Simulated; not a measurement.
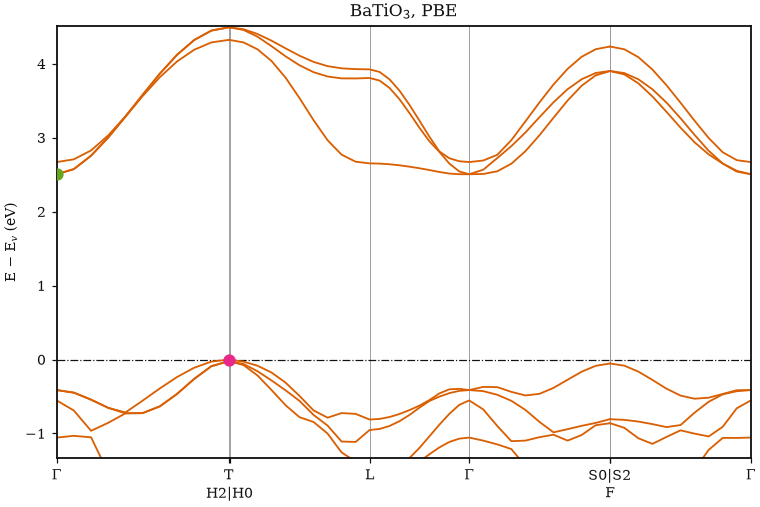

Band structure of BaTiO₃, space group R3m (No. 160), 5 atoms in the cell. Level of theory: DFT, PBE, plane waves, PAW, no spin polarisation, 6×6×6 k mesh, 420 eV cutoff. Energies are counted from the top of the valence band.

The bands leave a gap. The gap along this path is 2.51 eV and indirect, from the valence-band top at T to the conduction-band bottom at Γ; the smallest direct gap is 2.88 eV, between Γ and S0. The top valence level at T is a single band, not degenerate (spin aside). The next level lies only 0.02 eV lower. The top valence band spans 0.8 eV and the lowest conduction band 1.8 eV. The direct gaps are 3.46 eV at L, 2.92 eV at Γ and 3.95 eV at F.

Timing: the PBE band structure behind this (5 atoms in its input) took 1.8 s of wall time on 4 threads of AMD EPYC 9R45 (Zen 5), with a peak memory of 0.44 GiB. The host was shared with other jobs. The program was a development build.
